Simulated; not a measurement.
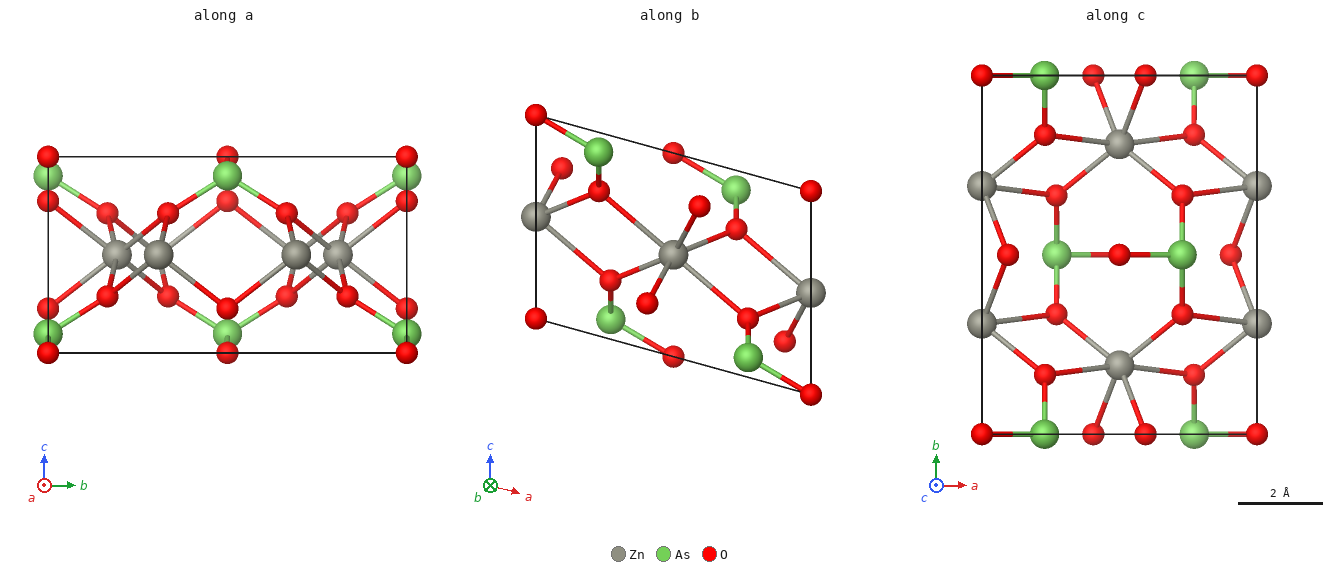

Ball-and-stick drawing of the structure, looking along the a axis, along the b axis and along the c axis. The lines enclose the conventional unit cell; boundary atoms appear with their images.

The composition is Zn2As2O7.

> Give the coordination environment of Zn.

Six O at about 2.0 to 2.4 Å.

> In how many dimensions do the bonds extend?

The bonds build a three-dimensional framework.

The initial geometry was a structure listed in the Materials Project. The structure drawn was relaxed with DFT PBE, scalar-relativistic, plane waves, PAW.

Cost: the PBE cell relaxation behind this needed 97 s on 4 threads of Intel Xeon Platinum 8259CL (Skylake/Cascade Lake). Shared host; development build.
